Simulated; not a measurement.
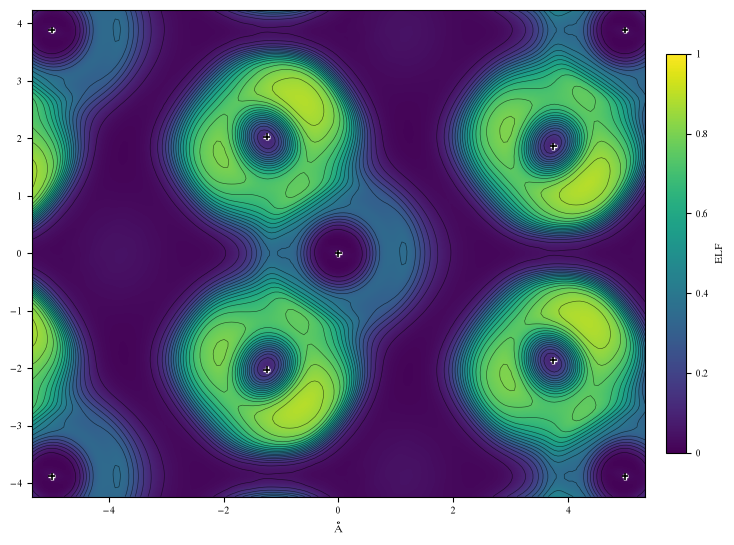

The ELF on a plane through atoms (crosses mark nuclei in the plane).

Level of theory: DFT PBE, scalar-relativistic, plane waves, PAW.

Candidates:
A. NbP₂, a = 8.90 Å, b = 3.29 Å, c = 7.58 Å, α = 90.00°, β = 118.97°, γ = 90.00°. Space group C2/m; a cell that goes back to a database of computed crystals (as listed there, or changed since), not necessarily the ambient phase; started from the NbP2 prototype, which need not be the ambient phase.
B. Te₂Pt, a = 4.05 Å, b = 4.05 Å, c = 5.12 Å, α = 90.00°, β = 90.00°, γ = 120.00°. Space group P-3m1; started from the Te2Pt prototype; computed pressure about 4 GPa in this cell.
C. GeSe₂, a = 5.50 Å, b = 5.50 Å, c = 9.98 Å, α = 90.00°, β = 90.00°, γ = 90.00°. Space group I-42d; started from the GeSe2 prototype; computed pressure about 3 GPa in this cell.

Which candidate gave the map?

Candidate C: GeSe₂ on the (11̄0) plane of the conventional cell, which holds Ge and Se. Ge–Se (2.38 Å): the ELF is about 0.75 at the midpoint.

Run times: 3 timed runs behind this (PBE single point; inputs of 3 to 6 atoms) needed 5.9 to 14 s of wall time each, on 4 to 8 threads of various AMD EPYC and Intel Xeon processors. The hosts were shared, so the times are rough. The program was a development build.
